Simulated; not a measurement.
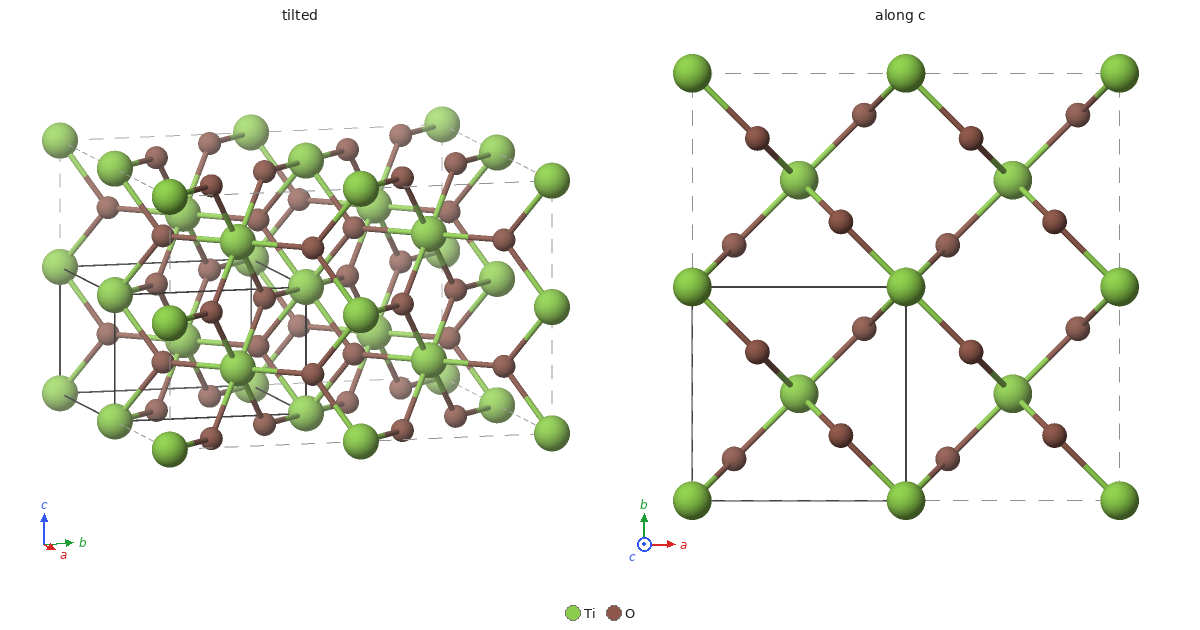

The crystal in a ball-and-stick representation, seen slightly off an axis and along the c axis. A 2×2×2 array of cells is drawn; the conventional unit cell has the solid edges.

It has the composition TiO₂. The atoms follow space group P4_2/mnm (No. 136); the Bravais lattice is primitive tetragonal. Among the common structure types it is rutile. The cell comprises 2 formula units: 2 Ti, 4 O. Each Ti atom is coordinated by six O in a distorted octahedral arrangement. The neighbours of O are three Ti. Some metal-metal contacts may not be counted. The bonds build a three-dimensional framework.

Its origin is a structure listed in the Materials Project. The final geometry of a relaxation with DFT, r2SCAN, plane waves, PAW is shown.

The r2SCAN relaxation behind this (12 atoms in its input) took 11 s of wall time on one NVIDIA H100 GPU, with 2 threads of AMD EPYC 7R13 (Zen 3). The host was shared, so the time is rough. The program was a development build.
